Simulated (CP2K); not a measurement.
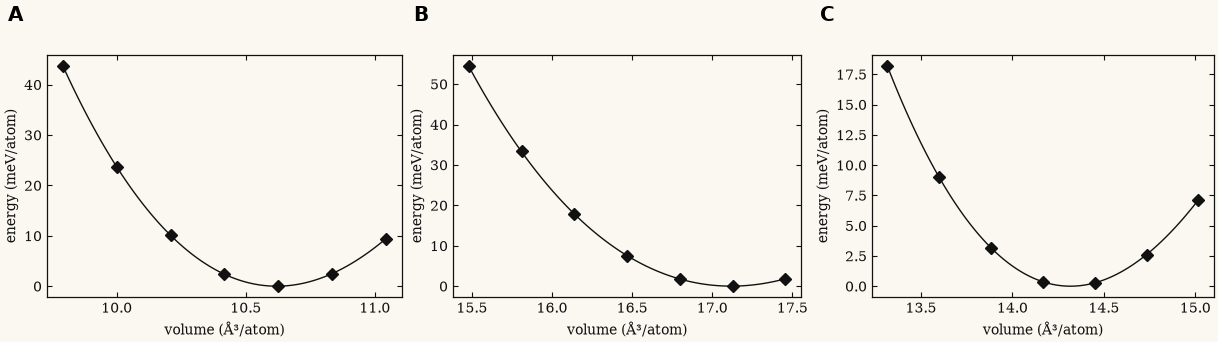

Each panel shows the energy against volume for one of these solids: AlN, F-43m (No. 216); CaF₂, P4/mmm (No. 123); CdO, P6_3mc (No. 186).

Method: DFT in Gaussian orbitals with a plane-wave density, no spin polarisation; energies at scaled volumes of the given cell, shape and fractions fixed, counted from the fit's minimum, third-order Birch-Murnaghan fit (CP2K 2026.2). Level: PBE.

> Which panel belongs to which solid?

A is AlN (energy from 0.01 meV/atom to 43.66 meV/atom, V0 10.62 Å³/atom, B0 191 GPa); B is CdO (energy from 0.00 meV/atom to 54.43 meV/atom, V0 17.12 Å³/atom, B0 90.6 GPa); C is CaF₂ (energy from 0.27 meV/atom to 18.17 meV/atom, V0 14.32 Å³/atom, B0 72.9 GPa).

For CaF₂, limits of the calculation: the atomic fractions, and in a volume scan the shape, are frozen while scaling, which makes layered, chain and framework solids too stiff.

For CdO, limits of the calculation: the atomic fractions, and in a volume scan the shape, are frozen while scaling, which makes layered, chain and framework solids too stiff.

Run times: 3 timed runs behind this (PBE equation of state; inputs of 2 to 4 atoms) needed 2.7 to 5.9 min of wall time each, on 1 to 2 threads of Arm Neoverse V2 or Intel Xeon Platinum 8488C (Sapphire Rapids). The hosts were shared with other jobs.
